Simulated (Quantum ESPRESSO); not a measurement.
# FeAs2 (Lollingite) (Pnnm) in Quantum ESPRESSO: band structure with PBEsol

Aim: the band structure of FeAs2 (Lollingite) with PBEsol.

Program: Quantum ESPRESSO 7.5. These are calculated values, not measurements. Logs are shortened: lines on timing, memory, paths and dates and some standing lists are left out, and cuts for length are marked.

### Step 1. Starting point

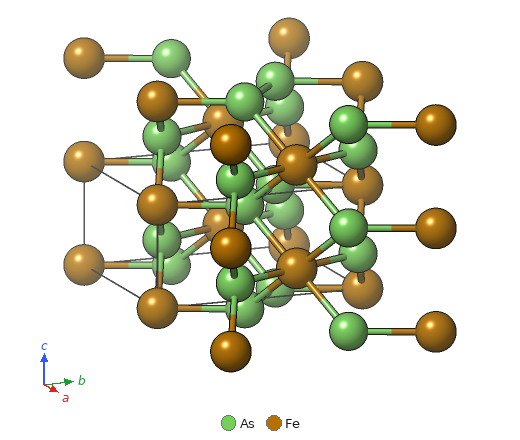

The structure, seen slightly off an axis (arsenic green, iron orange).

### Step 2. Band structure, PBEsol, collinear spin, ferromagnetic start

Input file pw.in:

```
&CONTROL
  calculation = 'scf'
  prefix = 'pwscf'
  outdir = './tmp'
  pseudo_dir = './pseudo'
  tprnfor = .true.
  tstress = .true.
  disk_io = 'low'
/
&SYSTEM
  ibrav = 0
  celldm(1) = 8
  nat = 6
  ntyp = 2
  ecutwfc = 56
  ecutrho = 448
  nbnd = 39
  occupations = 'smearing'
  smearing = 'fd'
  degauss = 0.00367493
  nspin = 2
  starting_magnetization(1) = 0
  starting_magnetization(2) = 0.1875
/
&ELECTRONS
  conv_thr = 1.2d-09
  electron_maxstep = 120
  mixing_beta = 0.3
/
ATOMIC_SPECIES
As    74.9216 as_pbesol_v1.uspp.F.UPF
Fe    55.8450 fe_pbesol_v1.5.uspp.F.UPF
CELL_PARAMETERS alat
  1.2522270164833   0.0000000000000   0.0000000000000
  0.0000000000000   1.4139403295981   0.0000000000000
  0.0000000000000   0.0000000000000   0.6808210795495
ATOMIC_POSITIONS crystal
As     0.3237000000    0.8624000000    0.5000000000
As     0.6763000000    0.1376000000    0.5000000000
As     0.8237000000    0.6376000000    0.0000000000
As     0.1763000000    0.3624000000    0.0000000000
Fe     0.5000000000    0.5000000000    0.5000000000
Fe     0.0000000000    0.0000000000    0.0000000000
K_POINTS automatic
5 5 9 0 0 0
```

Input file bands.in:

```
&CONTROL
  calculation = 'bands'
  prefix = 'pwscf'
  outdir = './tmp'
  pseudo_dir = './pseudo'
  disk_io = 'low'
  verbosity = 'high'
/
&SYSTEM
  ibrav = 0
  celldm(1) = 8
  nat = 6
  ntyp = 2
  ecutwfc = 56
  ecutrho = 448
  nbnd = 39
  occupations = 'smearing'
  smearing = 'fd'
  degauss = 0.00367493
  nspin = 2
  starting_magnetization(1) = 0
  starting_magnetization(2) = 0.1875
/
&ELECTRONS
  conv_thr = 1d-08
  electron_maxstep = 120
  mixing_beta = 0.3
  diago_full_acc = .true.
  startingwfc = 'random'
/
ATOMIC_SPECIES
As    74.9216 as_pbesol_v1.uspp.F.UPF
Fe    55.8450 fe_pbesol_v1.5.uspp.F.UPF
CELL_PARAMETERS alat
  1.2522270164833   0.0000000000000   0.0000000000000
  0.0000000000000   1.4139403295981   0.0000000000000
  0.0000000000000   0.0000000000000   0.6808210795495
ATOMIC_POSITIONS crystal
As     0.3237000000    0.8624000000    0.5000000000
As     0.6763000000    0.1376000000    0.5000000000
As     0.8237000000    0.6376000000    0.0000000000
As     0.1763000000    0.3624000000    0.0000000000
Fe     0.5000000000    0.5000000000    0.5000000000
Fe     0.0000000000    0.0000000000    0.0000000000
K_POINTS crystal
60
 0.0000000000  0.0000000000  0.0000000000 1
 0.0000000000  0.0000000000  0.0833333333 1
 0.0000000000  0.0000000000  0.1666666667 1
 0.0000000000  0.0000000000  0.2500000000 1
 0.0000000000  0.0000000000  0.3333333333 1
 0.0000000000  0.0000000000  0.4166666667 1
 0.0000000000  0.0000000000  0.5000000000 1
 0.1666666667  0.0000000000  0.5000000000 1
 0.3333333333  0.0000000000  0.5000000000 1
 0.5000000000  0.0000000000  0.5000000000 1
 0.5000000000  0.0000000000  0.4285714286 1
 0.5000000000  0.0000000000  0.3571428571 1
 0.5000000000  0.0000000000  0.2857142857 1
 0.5000000000  0.0000000000  0.2142857143 1
 0.5000000000  0.0000000000  0.1428571429 1
 0.5000000000  0.0000000000  0.0714285714 1
 0.5000000000  0.0000000000  0.0000000000 1
 0.3333333333  0.0000000000  0.0000000000 1
 0.1666666667  0.0000000000  0.0000000000 1
 0.0000000000  0.0000000000  0.0000000000 1
 0.0000000000  0.1666666667  0.0000000000 1
 0.0000000000  0.3333333333  0.0000000000 1
 0.0000000000  0.5000000000  0.0000000000 1
 0.0000000000  0.5000000000  0.0714285714 1
 0.0000000000  0.5000000000  0.1428571429 1
 0.0000000000  0.5000000000  0.2142857143 1
 0.0000000000  0.5000000000  0.2857142857 1
 0.0000000000  0.5000000000  0.3571428571 1
 0.0000000000  0.5000000000  0.4285714286 1
 0.0000000000  0.5000000000  0.5000000000 1
 0.1250000000  0.5000000000  0.5000000000 1
 0.2500000000  0.5000000000  0.5000000000 1
 0.3750000000  0.5000000000  0.5000000000 1
 0.5000000000  0.5000000000  0.5000000000 1
 0.5000000000  0.5000000000  0.4375000000 1
 0.5000000000  0.5000000000  0.3750000000 1
 0.5000000000  0.5000000000  0.3125000000 1
 0.5000000000  0.5000000000  0.2500000000 1
 0.5000000000  0.5000000000  0.1875000000 1
 0.5000000000  0.5000000000  0.1250000000 1
 0.5000000000  0.5000000000  0.0625000000 1
 0.5000000000  0.5000000000  0.0000000000 1
 0.3750000000  0.5000000000  0.0000000000 1
 0.2500000000  0.5000000000  0.0000000000 1
 0.1250000000  0.5000000000  0.0000000000 1
 0.0000000000  0.5000000000  0.0000000000 1
 0.5000000000  0.0000000000  0.0000000000 1
 0.5000000000  0.1250000000  0.0000000000 1
 0.5000000000  0.2500000000  0.0000000000 1
 0.5000000000  0.3750000000  0.0000000000 1
 0.5000000000  0.5000000000  0.0000000000 1
 0.0000000000  0.5000000000  0.5000000000 1
 0.0000000000  0.3750000000  0.5000000000 1
 0.0000000000  0.2500000000  0.5000000000 1
 0.0000000000  0.1250000000  0.5000000000 1
 0.0000000000  0.0000000000  0.5000000000 1
 0.5000000000  0.0000000000  0.5000000000 1
 0.5000000000  0.1666666667  0.5000000000 1
 0.5000000000  0.3333333333  0.5000000000 1
 0.5000000000  0.5000000000  0.5000000000 1
```

Potentials or basis: GBRV 1.5 PBEsol.

Started as:

```bash
$ OMP_NUM_THREADS=1 mpirun -n 2 pw.x -nk 2 -in pw.in > pw.out
$ OMP_NUM_THREADS=1 mpirun -n 2 pw.x -nk 2 -in bands.in > bands.out
```

pw.out:

```text
This program is part of the open-source Quantum ESPRESSO suite
     for quantum simulation of materials; please cite
[... 13 lines left out ...]
     --------------------
     sticks:   dense  smooth     PW     G-vecs:    dense   smooth      PW
     Sum        4039    2003    589                98735    34907    5495

     Using Slab Decomposition

     bravais-lattice index     =            0
     lattice parameter (alat)  =       8.0000  a.u.
     unit-cell volume          =     617.1875 (a.u.)^3
     number of atoms/cell      =            6
     number of atomic types    =            2
     number of electrons       =        52.00
     number of Kohn-Sham states=           39
     kinetic-energy cutoff     =      56.0000  Ry
     charge density cutoff     =     448.0000  Ry
     scf convergence threshold =      1.2E-09
     mixing beta               =       0.3000
     number of iterations used =            8  plain     mixing
     Exchange-correlation= SLA  PW   PSX  PSC
                           (   1   4  10   8   0   0   0)

     celldm(1)=   8.000000  celldm(2)=   0.000000  celldm(3)=   0.000000
     celldm(4)=   0.000000  celldm(5)=   0.000000  celldm(6)=   0.000000

     crystal axes: (cart. coord. in units of alat)
               a(1) = (   1.252227   0.000000   0.000000 )
               a(2) = (   0.000000   1.413940   0.000000 )
               a(3) = (   0.000000   0.000000   0.680821 )

     reciprocal axes: (cart. coord. in units 2 pi/alat)
               b(1) = (  0.798577  0.000000  0.000000 )
               b(2) = (  0.000000  0.707243  0.000000 )
               b(3) = (  0.000000  0.000000  1.468815 )

     PseudoPot. # 1 for As read from file:
     as_pbesol_v1.uspp.F.UPF
     Pseudo is Ultrasoft + core correction, Zval =  5.0
     Generated by new atomic code, or converted to UPF format
     Using radial grid of  875 points,  6 beta functions with:
                l(1) =   0
                l(2) =   0
                l(3) =   1
                l(4) =   1
                l(5) =   2
                l(6) =   2
     Q(r) pseudized with  8 coefficients,  rinner =    1.300   1.300   1.300
                                                       1.300   1.300

     PseudoPot. # 2 for Fe read from file:
     fe_pbesol_v1.5.uspp.F.UPF
     Pseudo is Ultrasoft + core correction, Zval = 16.0
     Generated by new atomic code, or converted to UPF format
     Using radial grid of  861 points,  6 beta functions with:
                l(1) =   0
                l(2) =   0
                l(3) =   1
[... 25 lines left out ...]
         6        Fe     tau(   6) = (   0.0000000   0.0000000   0.0000000  )

     number of k points=    45  Fermi-Dirac smearing, width (Ry)=  0.0037
                       cart. coord. in units 2pi/alat
        k(    1) = (   0.0000000   0.0000000   0.0000000), wk =   0.0044444
        k(    2) = (   0.0000000   0.0000000   0.1632016), wk =   0.0088889
        k(    3) = (   0.0000000   0.0000000   0.3264033), wk =   0.0088889
        k(    4) = (   0.0000000   0.0000000   0.4896049), wk =   0.0088889
        k(    5) = (   0.0000000   0.0000000   0.6528065), wk =   0.0088889
        k(    6) = (   0.0000000   0.1414487   0.0000000), wk =   0.0088889
[... 37 lines left out ...]
        k(   44) = (   0.3194309   0.2828974   0.4896049), wk =   0.0355556
        k(   45) = (   0.3194309   0.2828974   0.6528065), wk =   0.0355556

     Dense  grid:    98735 G-vectors     FFT dimensions: (  72,  80,  40)

     Smooth grid:    34907 G-vectors     FFT dimensions: (  48,  54,  30)

     Check: negative core charge=   -0.000006
     Generating pointlists ...
     new r_m :   0.2302 (alat units)  1.8412 (a.u.) for type    1
     new r_m :   0.2302 (alat units)  1.8412 (a.u.) for type    2

     Initial potential from superposition of free atoms

     starting charge      49.9991, renormalised to      52.0000
     Starting wfcs are   42 randomized atomic wfcs

     Self-consistent Calculation

     iteration #  1     ecut=    56.00 Ry     beta= 0.30
     Davidson diagonalization with overlap
     ethr =  1.00E-02,  avg # of iterations =  5.6

     total energy              =    -660.31415650 Ry
     estimated scf accuracy    <       0.77610470 Ry
[... 174 lines left out ...]
     iteration # 19     ecut=    56.00 Ry     beta= 0.30
     Davidson diagonalization with overlap
     ethr =  9.71E-12,  avg # of iterations =  5.6

     Magnetic moment per site  (integrated on atomic sphere of radius R)
     atom   1 (R=0.230)  charge=  2.4610  magn=  0.0000
     atom   2 (R=0.230)  charge=  2.4610  magn=  0.0000
     atom   3 (R=0.230)  charge=  2.4610  magn=  0.0000
     atom   4 (R=0.230)  charge=  2.4610  magn=  0.0000
     atom   5 (R=0.230)  charge= 14.2860  magn= -0.0000
     atom   6 (R=0.230)  charge= 14.2860  magn= -0.0000

     End of self-consistent calculation

 ------ SPIN UP ------------

          k = 0.0000 0.0000 0.0000 (  4381 PWs)   bands (ev):

   -74.6896 -74.6896 -41.0627 -41.0623 -41.0092 -41.0084 -40.6728 -40.6715
    -2.9696  -0.4317   0.5561   1.0363   5.1591   6.1000   7.3519   7.8603
     8.1867   8.7281   9.7954  10.1836  10.3368  10.3559  10.8391  11.2066
    11.2326  11.3189  13.0353  13.9180  15.6358  16.1861  16.1918  16.3604
    17.7361  17.8671  18.1822  19.8627  20.4021  22.4650  23.0747
[... 347 lines left out ...]
   -74.6851 -74.6851 -41.1196 -41.1196 -41.0016 -41.0016 -40.6670 -40.6670
     0.6148   0.7254   2.5565   2.5927   5.5367   5.7627   6.3903   6.5434
     8.5567   8.7004   8.9695   9.0663   9.8479  10.1581  10.5906  10.6251
    11.1699  11.2633  11.9920  12.0628  13.5689  13.6746  14.4961  14.8357
    15.4951  15.8880  17.4509  17.8262  18.5782  18.7882  19.2361

 ------ SPIN DOWN ----------

          k = 0.0000 0.0000 0.0000 (  4381 PWs)   bands (ev):

   -74.6897 -74.6897 -41.0628 -41.0625 -41.0092 -41.0085 -40.6728 -40.6716
    -2.9695  -0.4316   0.5561   1.0363   5.1591   6.1000   7.3519   7.8603
     8.1868   8.7281   9.7953  10.1836  10.3368  10.3558  10.8390  11.2066
    11.2324  11.3188  13.0353  13.9181  15.6358  16.1861  16.1918  16.3604
    17.7361  17.8671  18.1822  19.8627  20.4021  22.4650  23.0748
[... 347 lines left out ...]
   -74.6852 -74.6852 -41.1198 -41.1198 -41.0017 -41.0016 -40.6671 -40.6670
     0.6148   0.7255   2.5565   2.5928   5.5368   5.7627   6.3903   6.5434
     8.5567   8.7004   8.9696   9.0663   9.8479  10.1581  10.5905  10.6250
    11.1699  11.2632  11.9919  12.0627  13.5689  13.6747  14.4962  14.8357
    15.4951  15.8881  17.4509  17.8262  18.5782  18.7882  19.2362

     the Fermi energy is    11.5722 ev

!    total energy              =    -660.46502280 Ry
     estimated scf accuracy    <          9.3E-10 Ry
     smearing contrib. (-TS)   =      -0.00020152 Ry
     internal energy E=F+TS    =    -660.46482128 Ry

     The total energy is F=E-TS. E is the sum of the following terms:
     one-electron contribution =    -376.55746893 Ry
     hartree contribution      =     213.79842720 Ry
     xc contribution           =    -183.20106363 Ry
     ewald contribution        =    -314.50471592 Ry

     total magnetization       =    -0.00 Bohr mag/cell
     absolute magnetization    =     0.00 Bohr mag/cell

     convergence has been achieved in  19 iterations

     Forces acting on atoms (cartesian axes, Ry/au):

     atom    1 type  1   force =    -0.01175331   -0.00665792    0.00000000
     atom    2 type  1   force =     0.01175331    0.00665792    0.00000000
     atom    3 type  1   force =    -0.01175331    0.00665792   -0.00000000
     atom    4 type  1   force =     0.01175331   -0.00665792    0.00000000
     atom    5 type  2   force =     0.00000000    0.00000000   -0.00000000
     atom    6 type  2   force =     0.00000000    0.00000000    0.00000000

     Total force =     0.027016     Total SCF correction =     0.000006

     Computing stress (Cartesian axis) and pressure

          total   stress  (Ry/bohr**3)                   (kbar)     P=      -49.52
  -0.00034656   0.00000000   0.00000000          -50.98        0.00        0.00
   0.00000000  -0.00033625   0.00000000            0.00      -49.46        0.00
   0.00000000   0.00000000  -0.00032707            0.00        0.00      -48.11

=------------------------------------------------------------------------------=
   JOB DONE.
=------------------------------------------------------------------------------=
```

Wall time 9.7 min (2 MPI ranks of AMD EPYC 7R43 (Zen 3), shared host); peak memory 0.76 GiB.

Results:

```
Free energy                                           : -8986.0844 eV
Pressure                                              : -5.0 GPa
Largest force                                         : 0.347 eV/Å
Band gap on the k mesh                                : 0.30 eV, indirect (least direct gap 0.52 eV)
Band gap along the path                               : 0.29 eV, indirect (least direct gap 0.61 eV)
Net moment                                            : 0.00 μB per cell
Absolute moment                                       : 0.00 μB per cell
Valence electrons inside the program's atomic spheres : As 2.46; Fe 14.29
```

Forces on the atoms (eV/Å):
```
As  -0.302 -0.171  0.000
As   0.302  0.171  0.000
As  -0.302  0.171  0.000
As   0.302 -0.171  0.000
Fe   0.000  0.000  0.000
Fe   0.000  0.000  0.000
```

Stress tensor (GPa, compression positive):
```
-5.10  0.00  0.00
 0.00 -4.95  0.00
 0.00  0.00 -4.81
```

Levels at the corners of the path, in eV from the valence-band top:
Spin up:
```csv
point,band 23,band 24,band 25,band 26,band 27,band 28,band 29,band 30
Γ,-0.55,-0.19,-0.16,-0.07,1.64,2.53,4.24,4.79
X,-0.93,-0.93,-0.33,-0.33,0.58,0.58,1.90,1.90
S,-0.90,-0.90,-0.44,-0.44,0.86,0.86,1.79,1.79
Y,-0.59,-0.59,-0.16,-0.16,3.19,3.19,3.64,3.64
Γ,-0.55,-0.19,-0.16,-0.07,1.64,2.53,4.24,4.79
Z,-0.24,-0.24,-0.20,-0.20,2.43,2.43,2.95,2.95
U,-0.94,-0.94,-0.39,-0.39,0.56,0.56,0.91,0.91
R,-0.80,-0.80,-0.03,-0.03,0.62,0.62,2.47,2.47
T,-1.04,-1.04,-0.12,-0.12,1.38,1.38,4.34,4.34
Z,-0.24,-0.24,-0.20,-0.20,2.43,2.43,2.95,2.95
Y,-0.59,-0.59,-0.16,-0.16,3.19,3.19,3.64,3.64
T,-1.04,-1.04,-0.12,-0.12,1.38,1.38,4.34,4.34
U,-0.94,-0.94,-0.39,-0.39,0.56,0.56,0.91,0.91
X,-0.93,-0.93,-0.33,-0.33,0.58,0.58,1.90,1.90
S,-0.90,-0.90,-0.44,-0.44,0.86,0.86,1.79,1.79
R,-0.80,-0.80,-0.03,-0.03,0.62,0.62,2.47,2.47
```
Spin down:
```csv
point,band 24,band 25,band 26,band 27,band 28,band 29
Γ,-0.19,-0.16,-0.07,1.64,2.53,4.24
X,-0.93,-0.33,-0.33,0.58,0.58,1.90
S,-0.90,-0.44,-0.44,0.86,0.86,1.79
Y,-0.59,-0.16,-0.16,3.19,3.19,3.64
Γ,-0.19,-0.16,-0.07,1.64,2.53,4.24
Z,-0.24,-0.20,-0.20,2.43,2.43,2.95
U,-0.94,-0.39,-0.39,0.56,0.56,0.91
R,-0.80,-0.03,-0.03,0.62,0.62,2.47
T,-1.04,-0.12,-0.12,1.38,1.38,4.34
Z,-0.24,-0.20,-0.20,2.43,2.43,2.95
Y,-0.59,-0.16,-0.16,3.19,3.19,3.64
T,-1.04,-0.12,-0.12,1.38,1.38,4.34
U,-0.94,-0.39,-0.39,0.56,0.56,0.91
X,-0.93,-0.33,-0.33,0.58,0.58,1.90
S,-0.90,-0.44,-0.44,0.86,0.86,1.79
R,-0.80,-0.03,-0.03,0.62,0.62,2.47
```

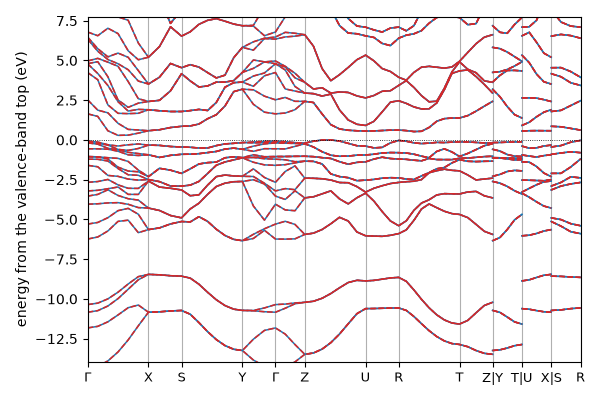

Bands along the path; spin up solid blue, spin down dashed red. Deeper bands lie below the picture.

Caveat: the starting moments collapsed, and a magnetic state may lie lower.
